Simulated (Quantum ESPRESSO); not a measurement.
**A series of single points on ZrPbO$_{3}$**

System: ZrPbO$_{3}$ (5 atoms in the cell).
Method: Kohn-Sham DFT of a periodic cell, LDA, GBRV 1.5 LDA, no spin polarisation (Quantum ESPRESSO 7.5).

The 7 runs differ only in the geometry, by an even scaling of the cell at fixed fractional positions. The structure derives from a Materials Project entry.

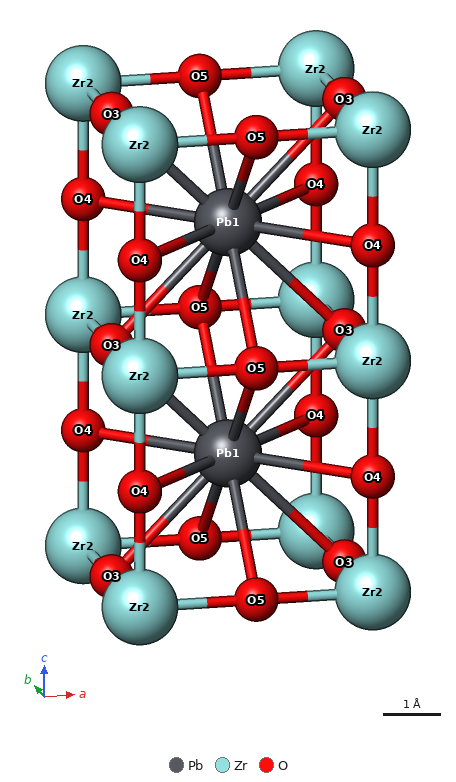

Figure 1. The structure of run 4 (ball-and-stick view of the cell of the calculation, repeated 1 × 1 × 2, seen slightly off an axis; atoms are numbered from 1 in the order of the input). An atom can appear more than once, as a periodic image.

### Input of run 4
```
&CONTROL
  calculation = 'scf'
  prefix = 'pwscf'
  outdir = './tmp'
  pseudo_dir = './pseudo'
  tstress = .true.
  disk_io = 'nowf'
/
&SYSTEM
  ibrav = 0
  nat = 5
  ntyp = 3
  ecutwfc = 45
  ecutrho = 360
  nbnd = 31
  occupations = 'smearing'
  smearing = 'fd'
  degauss = 0.00367493
/
&ELECTRONS
  conv_thr = 1d-09
  electron_maxstep = 120
  mixing_beta = 0.5
/
ATOMIC_SPECIES
Pb   207.2000 pb_lda_v1.uspp.F.UPF
Zr    91.2240 zr_lda_v1.uspp.F.UPF
O     15.9990 o_lda_v1.2.uspp.F.UPF
CELL_PARAMETERS angstrom
   4.2089330000    0.0000000000    0.0000000000
   0.0000000000    4.2089330000    0.0000000000
   0.0000000000    0.0000000000    4.2089330000
ATOMIC_POSITIONS crystal
Pb     0.5000000000    0.5000000000    0.5000000000
Zr     0.0000000000    0.0000000000    0.0000000000
O      0.0000000000    0.5000000000    0.0000000000
O      0.0000000000    0.0000000000    0.5000000000
O      0.5000000000    0.0000000000    0.0000000000
K_POINTS automatic
6 6 6 0 0 0
```

Command:
```bash
OMP_NUM_THREADS=1 mpirun -n 2 pw.x -nk 2 -in pw.in > pw.out
```

Lattice vectors (Å) and fractional positions of run 4:
```
   4.208933    0.000000    0.000000
   0.000000    4.208933    0.000000
   0.000000    0.000000    4.208933
Pb  0.500000  0.500000  0.500000
Zr  0.000000  0.000000  0.000000
O   0.000000  0.500000  0.000000
O   0.000000  0.000000  0.500000
O   0.500000  0.000000  0.000000
```

Run 2 differs from it as follows:
```diff
-   4.2089330000    0.0000000000    0.0000000000
-   0.0000000000    4.2089330000    0.0000000000
-   0.0000000000    0.0000000000    4.2089330000
+   4.1520485539    0.0000000000    0.0000000000
+   0.0000000000    4.1520485539    0.0000000000
+   0.0000000000    0.0000000000    4.1520485539
```

### Results, with one run withheld

```csv
run,volume per atom (Å³),"free energy per atom, from the lowest run given (meV)",pressure (GPa),gap on the mesh (eV)
1,14.018,0.00,−1.84,2.35
2,14.316,?,?,?
3,14.614,19.04,−8.43,2.23
4,14.912,37.08,−11.20,2.17
5,15.211,59.98,−13.66,2.11
6,15.509,87.23,−15.85,2.06
7,15.807,118.28,−17.79,2.00
```

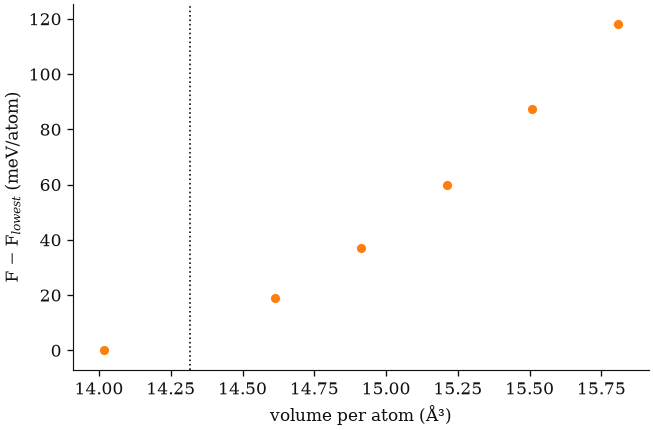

Figure 2. Free energy per atom of the runs given; the dotted line marks run 2.

What should run 2 give?

A cubic polynomial in V^(−2/3) (the Birch–Murnaghan form), fitted to the 6 runs given, misses them by at most 0.03 meV per atom. With x = V^(−2/3) − 0.16447 Å⁻², it reads F = 42.769 − 10010 x + 5.7099e+05 x² + 5.6501e+05 x³ (meV per atom). At run 2 it gives 6.48 meV per atom, and the run itself gives 6.46. The slope of the fit gives a pressure −dF/dV of −5.18 GPa there, and the run prints −5.33 GPa. The two needn't agree exactly: the fit is approximate, and the printed stress is taken on a finite basis. The fit has no minimum inside this range. The gap on the mesh goes, without turning, from 2.35 eV in run 1 to 2.00 eV in run 7; run 2 has 2.29 eV. These are gaps of this functional on this mesh, which can miss the band edges; they aren't the measured gap.

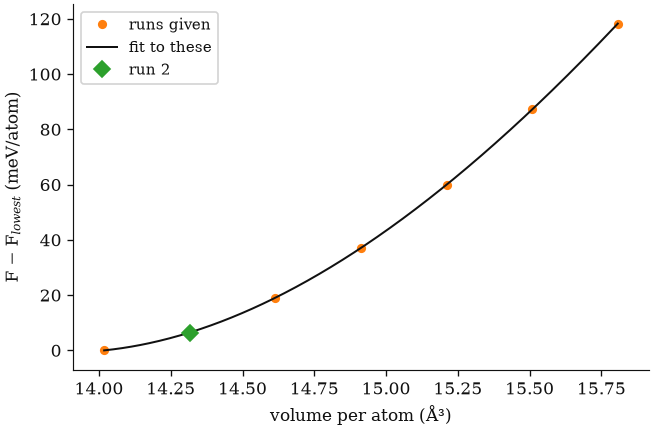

Figure 3. The fit and the withheld run.

### Some lines of the output (run 2)
```
[...]
     total energy              =    -359.96807984 Ry
     total energy              =    -360.43058226 Ry
     total energy              =    -360.65784272 Ry
     total energy              =    -360.66005652 Ry
     total energy              =    -360.66014185 Ry
     total energy              =    -360.66018364 Ry
     total energy              =    -360.66019152 Ry
     total energy              =    -360.66019298 Ry
     total energy              =    -360.66019302 Ry
     the Fermi energy is    10.5248 ev
!    total energy              =    -360.66019304 Ry
     The total energy is F=E-TS. E is the sum of the following terms:
     Computing stress (Cartesian axis) and pressure
          total   stress  (Ry/bohr**3)                   (kbar)     P=      -53.25
```

Notes on the run: negative rho. Spin–orbit coupling is left out, which matters for Pb.

Cost: 7 timed runs behind this (LDA single point; inputs of 5 atoms) needed 27 to 35 s of wall time each (median 28 s), on 2 MPI ranks of Intel Xeon Platinum 8259CL (Skylake/Cascade Lake). The hosts were shared with other jobs.
